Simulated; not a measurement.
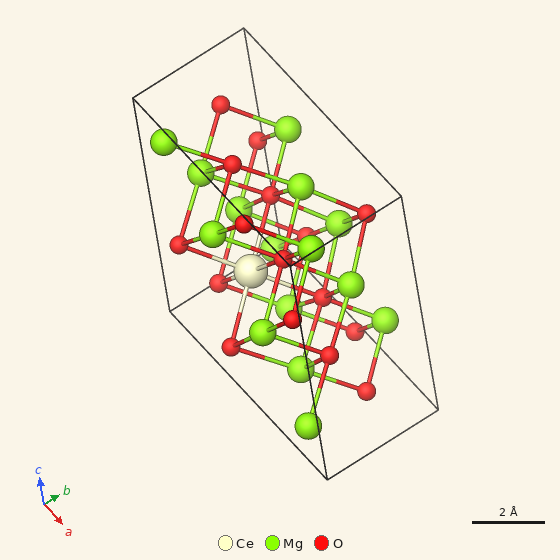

The structure above is drawn in ball-and-stick style and viewed slightly off an axis. Atoms at the boundary of the supercell (the box) are drawn once for each face, edge or corner they touch. The host is MgO, in a cell of 32 sites, and the cell carries a charge of +1.

**How does this supercell depart from the perfect host?**

Cerium on a magnesium site (a substitutional impurity). It is bonded to six O in an octahedral arrangement at about 2.3 Å.

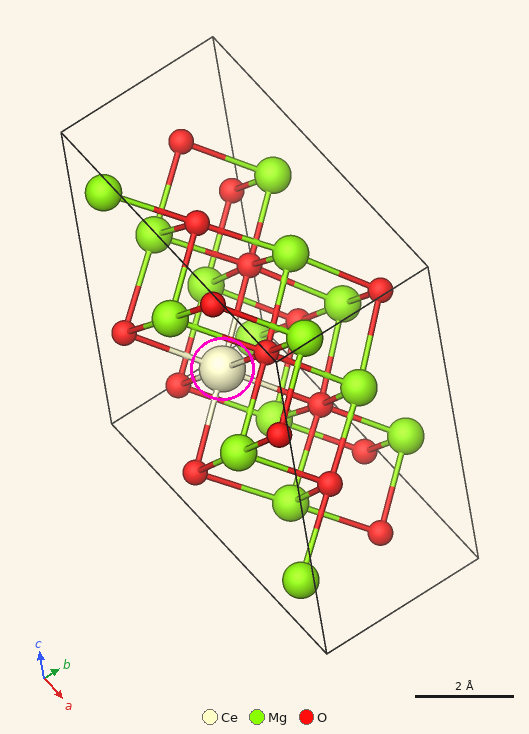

The same cell with a ring at the defect's site.

The atoms were relaxed in the host's cell with DFT PBE+U, scalar-relativistic, plane waves, PAW.

The PBE+U relaxation behind this (32 atoms in its input) took 7.9 s of wall time on 8 threads of Arm Neoverse V1, with a peak memory of 1.2 GiB. The machine was shared, and the program was a development build.
